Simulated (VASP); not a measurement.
Os

The calculation's input:

```
PREC = Accurate
ENCUT = 520
EDIFF = 1E-7
ISMEAR = 0
SIGMA = 0.1
LREAL = F
LASPH = T
NELM = 100
ALGO = Normal
ISIF = 2
LWAVE = F
LCHARG = T
GGA = PS
LELF = T
LVHAR = T
NBANDS = 10
```

Launched as:

```sh
cat potpaw_PBE.64/Os/POTCAR > POTCAR
mpirun -np 1 vasp_std > vasp.out
```

Below, planes, directions and counts refer to the conventional cell (a = 2.72 Å, b = 2.72 Å, c = 3.96 Å, α = 90.00°, β = 90.00°, γ = 90.00°).

Space group I4/mmm; changed on purpose from its base cell (strained and moved within a subgroup); computed pressure about −19 GPa in this cell.

These are results of Kohn-Sham DFT of a periodic cell, PBEsol, VASP PAW PBE potentials, recommended (VASP), not measurements.

Q: What can the converged valence pseudo-density and electron localisation function tell about the bonding?

A: Os–Os (2.72 Å): ρ at the midpoint is about 0.43 e/Å³; the ELF is about 0.45 at the midpoint.

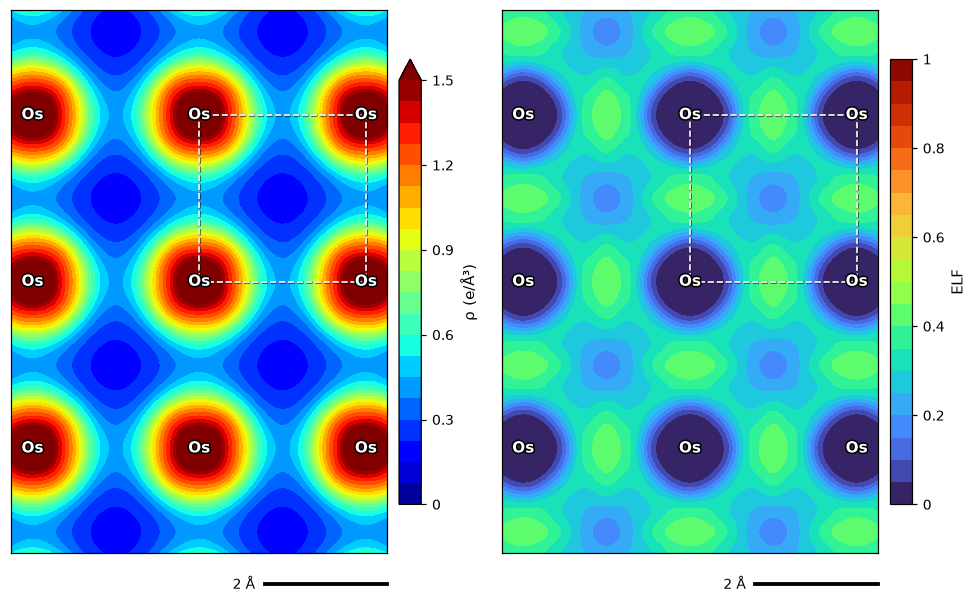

Computed valence pseudo-density and electron localisation function on the (001) plane of the conventional cell, in this order. 

The density is the valence pseudo-density of a PAW calculation; it isn't the true density close to the nuclei.

The PBEsol single point behind this took 14 s of wall time on one MPI rank of Intel Xeon 6975P-C (Granite Rapids). The host was shared with other jobs.
